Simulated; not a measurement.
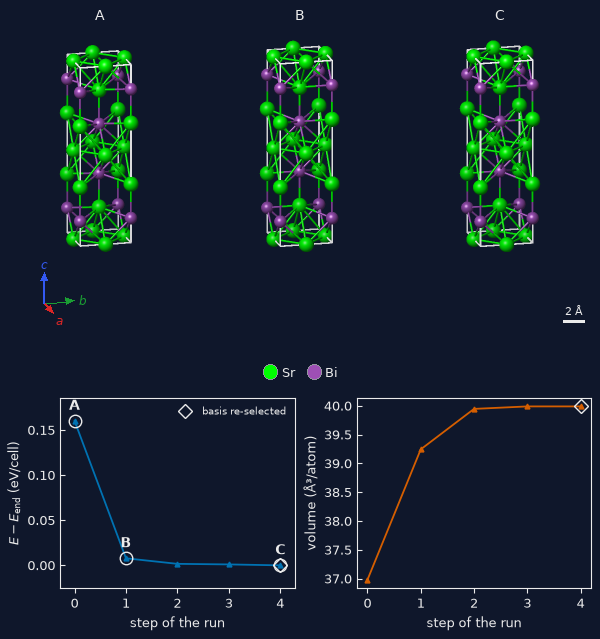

Frames of a relaxation of solid Sr2Bi (built on the database_139 type), marked on the history of the run. Style: ball-and-stick. Shown: the conventional cell (2 times the calculation's cell), slightly off an axis. Lengths and directions refer to the drawn axes.

Case: structure reported for this formula (I4/mmm, No. 139).

Computed with DFT PBE, scalar-relativistic, plane waves, PAW.

The input:
```yaml
crystal:
  lattice:
    - [-2.505, 2.505, 8.84]
    - [2.505, -2.505, 8.84]
    - [2.505, 2.505, -8.84]
  atoms:
    - { symbol: Sr, position: [0.5, 0.0, 0.5] }
    - { symbol: Sr, position: [0.0, 0.5, 0.5] }
    - { symbol: Sr, position: [0.329, 0.329, 0.0] }
    - { symbol: Sr, position: [0.671, 0.671, 0.0] }
    - { symbol: Bi, position: [0.138, 0.138, 0.0] }
    - { symbol: Bi, position: [0.862, 0.862, 0.0] }
basis:
  ecutwfc: 420
kpoints:
  mp_grid: { grid: [10, 10, 10] }
hamiltonian:
  xc: pbe
scf:
  occupations: { method: gaussian, width: 0.1 }
output:
  forces: true
  stress: true
  eigenvalues: true
relax:
  adjacent_minimum: "off"
  f_tol: 0.01
  max_steps: 80
  cell: { stress_tol: 0.05 }
```

Launched with:
```bash
dft run input.yaml --threads 1 --pin off --max-ram 2560MiB --backend cpu --events-out ev --progress --plain --runs-dir out
```

Describe the path.

After 3 accepted moves (4 points after the start) the energy has fallen by 0.160 eV per cell of the calculation. Largest force component: 0.38 eV/Å at the start, 0.0091 eV/Å at the end. The pressure goes from 2.26 to −0.01 GPa. At 1 point the geometry stayed and the basis and grid were re-selected for the new cell (energy shift of 1.0 meV per cell of the calculation at most each time). The largest moves relative to the cell, 0.11 Å, are those of Sr3 and Sr4. Sr3 goes along −c. Largest moves by element: Sr 0.11 Å, Bi 0.05 Å. The volume changes by +8.1 %, with a = b 5.010 → 5.144 Å (+2.7 %), c 17.680 → 18.139 Å (+2.6 %). Near-neighbour distances that change, for instance: Sr1–Sr3 3.926 → 4.115 Å, Sr3–Bi6 3.590 → 3.715 Å, Sr1–Sr2 3.543 → 3.637 Å, Sr1–Bi5 3.497 → 3.554 Å. The space group stays I4/mmm (No. 139). The run took 3.3 min on 1 thread of Intel(R) Xeon(R) 6975P-C (Granite Rapids), on a shared host, peak memory 0.95 GiB. Energy changes below include the shifts from bases selected anew. From step 0 to 1: Sr atoms move most (0.10 Å), volume +6.1 %, energy −0.152 eV per cell of the calculation. From step 1 to 4: volume +1.9 %, energy −7.8 meV per cell of the calculation.
